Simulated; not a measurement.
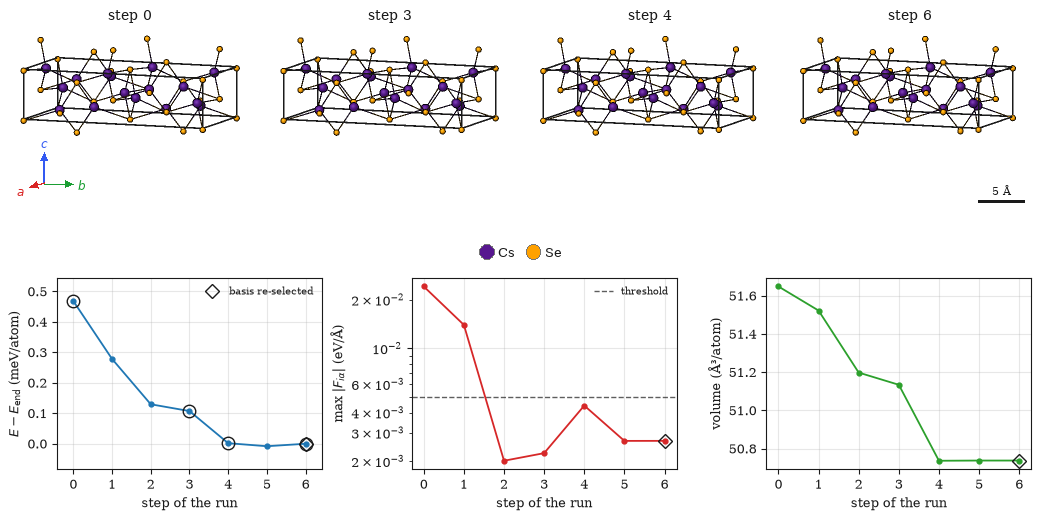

Frames of a relaxation of a crystal of Cs2Se (built on the database structure type), marked on the history of the run. Style: ball-and-stick. Shown: the conventional cell (4 times the calculation's cell), slightly off an axis. Lengths and directions refer to the drawn axes.

Theory: DFT, PBE, plane waves, PAW. (plane-wave cutoff 420 eV; k-point mesh 6 × 6 × 6; occupations fermi dirac; smearing width 0.02 eV; no spin polarisation; cell and atoms relaxed; force threshold 0.005 eV/Å)

**Describe the path.**

After 5 accepted moves (6 points after the start) the energy has fallen by 0.5 meV per atom. The largest force component goes from 0.024 to 0.0027 eV/Å. Pressure: −0.07 GPa at the start and 0.01 GPa at the end. The SCF was repeated once at an unchanged geometry on a basis and grid sized afresh for the cell, which shifted the energy by less than 0.05 meV per atom at most. The largest moves relative to the cell, 0.033 Å, are those of Cs atoms. Largest moves by element: Cs 0.033 Å, Se 0.002 Å. Cell: a 10.429 → 10.522 Å (+0.9 %), b 21.269 → 20.814 Å (−2.1 %), c 5.588 → 5.560 Å (−0.5 %). Volume −1.8 %. Some distances before and after: Cs–Se 4.257 → 4.162 Å, Cs–Se 3.668 → 3.659 Å, Cs–Se 3.514 → 3.518 Å. The space group stays Fdd2 (No. 43). The run took 2.4 min on 4 threads of Intel(R) Xeon(R) Processor @ 2.50GHz (Skylake/Cascade Lake) (shared host), peak memory 0.91 GiB. From step 0 to 3: Cs atoms move most (0.03 Å), volume −1.0 %, energy −0.4 meV per atom. From step 3 to 4: volume −0.8 %, energy −0.1 meV per atom. From step 4 to 6: energy 0.0 meV per atom.

| step | E − E(0), meV/atom | largest force component, eV/Å | pressure, GPa | volume, Å³/atom | note |
| --- | --- | --- | --- | --- | --- |
| 0 | 0.00 | 0.0242 | -0.07 | 51.649 |  |
| 1 | -0.19 | 0.0140 | -0.05 | 51.523 |  |
| 2 | -0.34 | 0.0020 | 0.00 | 51.198 |  |
| 3 | -0.36 | 0.0022 | 0.00 | 51.134 |  |
| 4 | -0.47 | 0.0044 | 0.01 | 50.737 |  |
| 5 | -0.48 | 0.0027 | 0.01 | 50.738 |  |
| 6 | -0.47 | 0.0027 | 0.01 | 50.738 | same geometry, new basis |
